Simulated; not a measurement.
**N: density, localisation and related maps**

The calculation's input:

```
crystal:
  lattice:
    - [-1.9109442014, -3.3098524472, 0.0]
    - [-5.7328326042, 3.3098524472, 0.0]
    - [0.0, 0.0, -7.4228176037]
  atoms:
    - { symbol: "N", position: [0.0, 0.6666666667, 0.6757618192] }
    - { symbol: "N", position: [0.5, 0.1666666667, 0.6757618192] }
    - { symbol: "N", position: [0.0, 0.6666666667, 0.8242381808] }
    - { symbol: "N", position: [0.5, 0.1666666667, 0.8242381808] }
    - { symbol: "N", position: [0.0, 0.3333333333, 0.1757618192] }
    - { symbol: "N", position: [0.5, 0.8333333333, 0.1757618192] }
    - { symbol: "N", position: [0.0, 0.3333333333, 0.3242381808] }
    - { symbol: "N", position: [0.5, 0.8333333333, 0.3242381808] }
basis:
  ecutwfc: 420
kpoints:
  mp_grid: { grid: [10, 6, 4] }
hamiltonian:
  xc: pbe
  dispersion: d3bj
scf:
  occupations: { method: gaussian, width: 0.1 }
output:
  forces: true
  stress: true
  eigenvalues: true
  write_density: true
  write_potential: true
  elf: true
  volumetric_format: npy
relax:
  adjacent_minimum: "off"
  f_tol: 0.015
  max_steps: 60
  cell: { stress_tol: 0.15 }
```

Run with:

```sh
dft run input.yaml --threads 1 --pin off --max-ram 2560MiB --backend cpu --events-out ev --progress --plain --runs-dir out
```

The fields are those of the relaxed geometry.

Space group P6₃/mmc; a cell that goes back to a database of computed crystals (as listed there, or changed since), not necessarily the ambient phase.

Theory: DFT PBE+D3(BJ), scalar-relativistic, plane waves, PAW.

The density is the valence pseudo-density of a PAW calculation; it isn't the true density close to the nuclei.

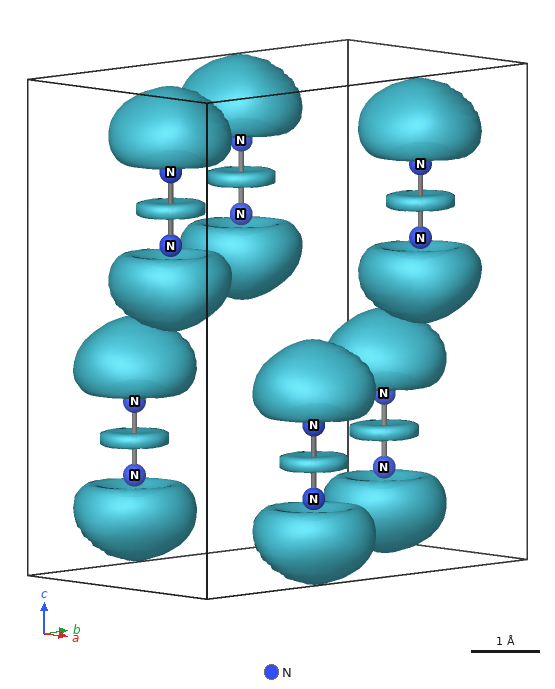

Figure 1. Isosurface of the ELF at 0.8 (cyan), seen at an oblique angle. Core shells and regions of very low density are left out. Sticks mark near contacts.

Q: Where are the electrons localised?

A: The ELF exceeds this value in four regions between bonded N–N atoms (shared pairs) and eight lobes on N, pointing away from the bonds (lone pairs), counted in one cell of 8 atoms. Regions shared between cells count once. Along the contacts the grid gives the following. N–N (1.10 Å): the ELF peaks at about 0.85 between the atoms (inside overlapping PAW spheres, so only a guide); a short, multiple covalent bond.

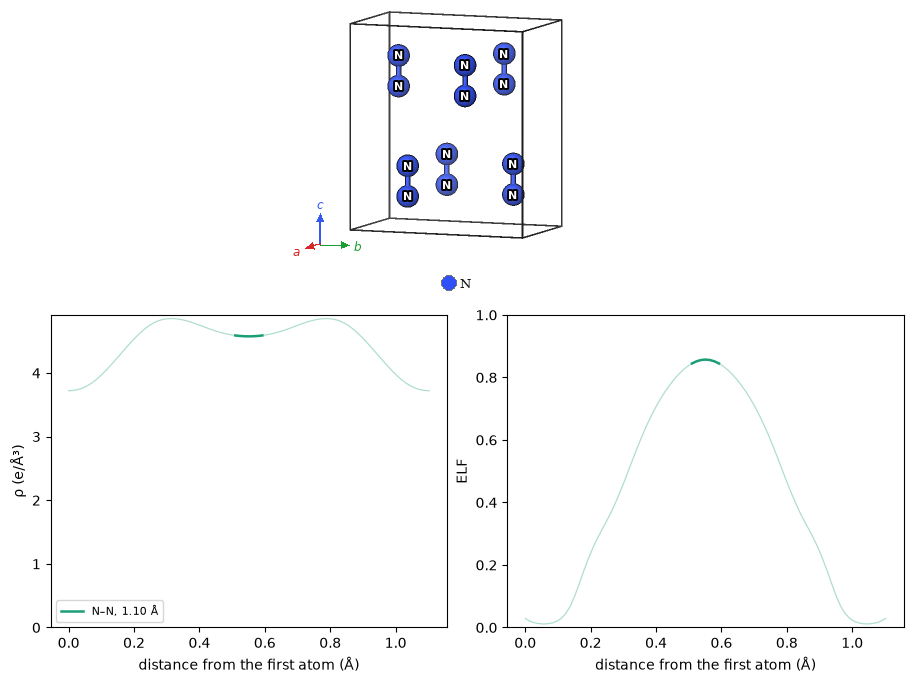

Figure 2. Valence pseudo-density and electron localisation function along straight lines between neighbouring atoms. Thin, pale parts lie inside the atomic spheres. The structure is drawn too.

Q: What can be read from the curves?

A: N–N (1.10 Å): ρ at the midpoint is about 4.6 e/Å³; the ELF peaks at about 0.85 between the atoms (inside overlapping PAW spheres, so only a guide) (a multiple bond).

Q: Metal or insulator at this level of theory?

A: It is gapped, with a Kohn–Sham gap of 7.1 eV at the computed k-points, an upper bound to the gap of this method.

The PBE+D3(BJ) cell relaxation behind this (8 atoms in its input) took 31 s of wall time on one thread of Intel Xeon Platinum 8488C (Sapphire Rapids), with a peak memory of 0.59 GiB. The host was shared with other jobs. The program was a development build.
